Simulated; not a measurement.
AlN

Input file:

```
crystal:
  lattice:
    - [0.0, 2.1984575146, 2.1984575146]
    - [2.1984575146, 0.0, 2.1984575146]
    - [2.1984575146, 2.1984575146, 0.0]
  atoms:
    - { symbol: Al, position: [0.0, 0.0, 0.0] }
    - { symbol: "N", position: [0.25, 0.25, 0.25] }
hamiltonian:
  xc: b3lyp5
  pseudopotentials: { kind: paw }
kpoints:
  mp_grid: { grid: [5, 5, 5] }
scf:
  occupations: { method: fermi_dirac, width: 0.05 }
output:
  forces: true
  stress: true
  eigenvalues: true
  write_density: true
  write_potential: true
  elf: true
  volumetric_format: npy
```

Command:

```sh
dft run input.yaml --threads 2 --pin off --max-ram 5632MiB --backend cpu --events-out ev --progress --plain --runs-dir out
```

Below, planes, directions and counts refer to the conventional cell (a = 4.40 Å, b = 4.40 Å, c = 4.40 Å, α = 90.00°, β = 90.00°, γ = 90.00°).

Space group F-43m; a structure from a database of computed crystals, not necessarily the ambient phase.

Method: Kohn-Sham DFT of a periodic cell, B3LYP5, built-in PAW.

What can the converged valence pseudo-density and electron localisation function tell about the bonding?

Al–N (1.90 Å): ρ at the midpoint is about 0.68 e/Å³; the ELF peaks at about 0.90 between the atoms; a polar covalent bond.

Metal or insulator at this level of theory?

It is gapped, with a Kohn–Sham gap of 5.8 eV on the k-point mesh, an upper bound to the gap of this method.

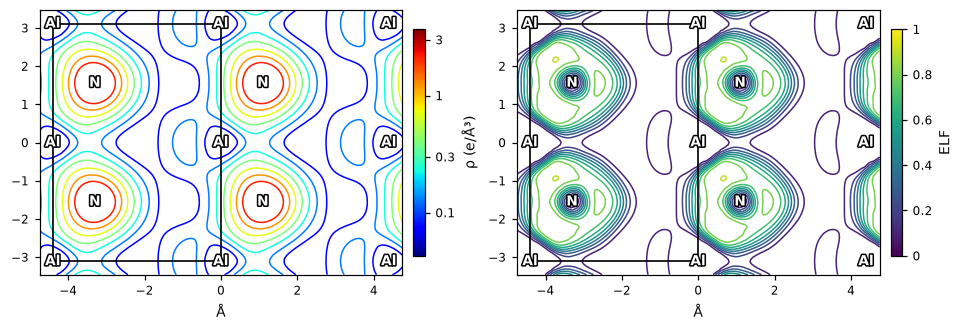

Computed valence pseudo-density and electron localisation function on the (011) plane of the conventional cell, in this order. 

Core electrons are frozen (PAW), and the valence fields are smoothed inside the atomic spheres.

The B3LYP5 single point behind this (2 atoms in its input) took 3.9 s (wall time) on 2 threads of AMD EPYC 7B13 (Zen 3), with a peak memory of 0.54 GiB. The host was shared, so the time is rough. The program was a development build.
